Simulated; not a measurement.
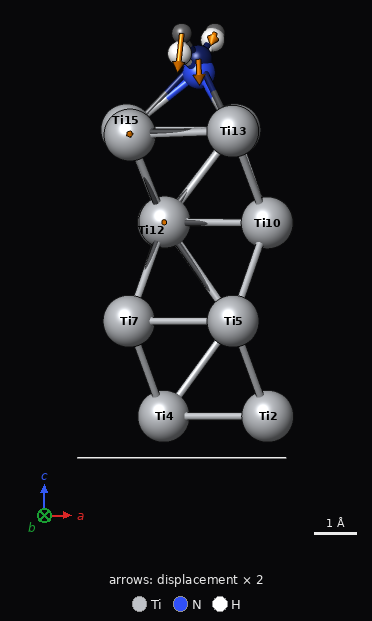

A constrained relaxation of a slab of composition Ti16H2N (cut from the P6_3/mmc phase). The starting structure is drawn faded, the final one solid; orange arrows show the displacements, magnified 2 times.

The picture is a ball-and-stick view of the cell of the calculation, outlined in the plane, without the vacuum (origin shifted), seen along the b axis.

Case: 1 NH2 a cell, anchor, over a hollow Ti-Ti-Ti site. The slab is the (0 0 1) face of Ti with NH2 on it. 8 atoms are held fixed.

All numbers below come from DFT PBE+D3(BJ), scalar-relativistic, plane waves, PAW. Settings: plane-wave cutoff 420 eV; k-point mesh 4 × 4 × 1; occupations gaussian; smearing width 0.1 eV; collinear spin; dipole correction; atoms relaxed in a fixed cell; force threshold 0.04 eV/Å; at most 100 steps.

**Atoms of which element are displaced furthest, and by how much?**

Hydrogen: up to 0.49 Å, against 0.33 Å for nitrogen.

**Describe the change and its energy.**

The largest move is that of an H atom, 0.49 Å at 11° to the normal (−c side). Largest moves by element: H 0.49 Å, N 0.33 Å, Ti 0.08 Å. The cell stays as it was. Some distances before and after: N–Ti 2.424 → 2.147 Å, N–Ti 2.424 → 2.216 Å, Ti–Ti 2.886 → 3.001 Å, Ti–Ti 2.886 → 2.772 Å. Bond angles that change, for instance: Ti–N–H 99.7° → 85.5°, Ti–N–H 99.0° → 85.3°, Ti–N–Ti 73.1° → 85.2°. The energy falls by 0.450 eV per cell of the calculation in 7 accepted moves (8 points after the start). Largest force component left free by the constraints: 2.1 eV/Å at the start, 0.0079 eV/Å at the end. 1 step only repeated the SCF at the same geometry. The program noted that the starting moments weren't kept.

Limits of the set-up: the periodic images lie only 5.8 Å apart, so the values are limited by the cell's size.

The PBE+D3(BJ) relaxation behind this (19 atoms in its input) needed 10 min of wall time on 8 threads of Intel Xeon at 2.5 GHz (Skylake/Cascade Lake), with a peak memory of 3.9 GiB. The command was `dft run input.yaml --threads 8 --pin off --max-ram 20480MiB --backend cpu --events-out ev --progress --plain --runs-dir out`. The host was shared with other jobs. The program was a development build.
